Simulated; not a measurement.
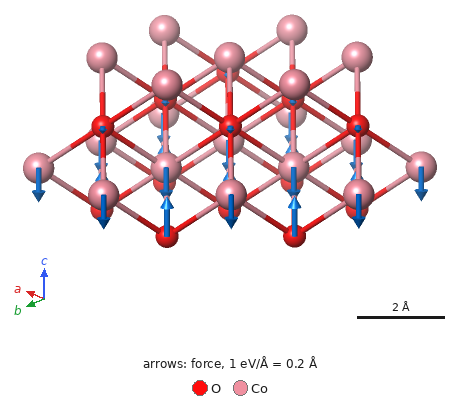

Starting geometry of a slab of composition CoO (cut from the Fm-3m phase) with the computed forces as blue arrows. The picture is a ball-and-stick view of the atoms within 5.0 Å of the atom that moves most (axes of the 2 × 3 repeat of the cell, outlined in the plane, without the vacuum), seen from a free direction.

Case: (1 1 1) slab, atoms relaxed. The slab is the (1 1 1) face of CoO.

Computed with an electronic-structure code, DFT PBEsol, scalar-relativistic, plane waves, PAW. Set-up: plane-wave cutoff 420 eV; k-point mesh 12 × 12 × 1; occupations gaussian; smearing width 0.1 eV; collinear spin; dipole correction; atoms relaxed in a fixed cell; force threshold 0.02 eV/Å; at most 60 steps.

### What follows when this structure is relaxed?

It isn't relaxed: the largest force vector, on an O atom, is 4.78 eV/Å. The final displacements follow the starting forces only in part (cosine between the two patterns 0.81). The largest move relative to the structure's centre is that of an O atom, 0.31 Å along the normal (+c). Largest moves by element: O 0.31 Å, Co 0.09 Å. The cell doesn't change. Near-neighbour distances that change, for instance: Co–O 2.083 → 1.885 Å, Co–O 2.083 → 2.140 Å, Co–O 2.083 → 2.036 Å. Among the angles between lasting bonds that change: O–Co–O 90.0° → 102.8°, Co–O–Co 90.0° → 102.8°, O–Co–O 90.0° → 81.9°. Over 4 accepted moves (5 points after the start) the energy falls by 1.123 eV per cell of the calculation. The largest force component goes from 4.8 to 0.003 eV/Å. 1 step only repeated the SCF at the same geometry. The program noted that the starting moments weren't kept. The run may lie on a higher electronic state than the lowest, so the end point isn't shown to be the ground-state structure.

Run time: the PBEsol relaxation behind this (10 atoms in its input) needed 3.8 min on one thread of Intel Xeon 6975P-C (Granite Rapids), with a peak memory of 0.85 GiB. Command: `dft run input.yaml --threads 1 --pin off --max-ram 2560MiB --backend cpu --events-out ev --progress --plain --runs-dir out`. The host was shared, and the program was a development build.
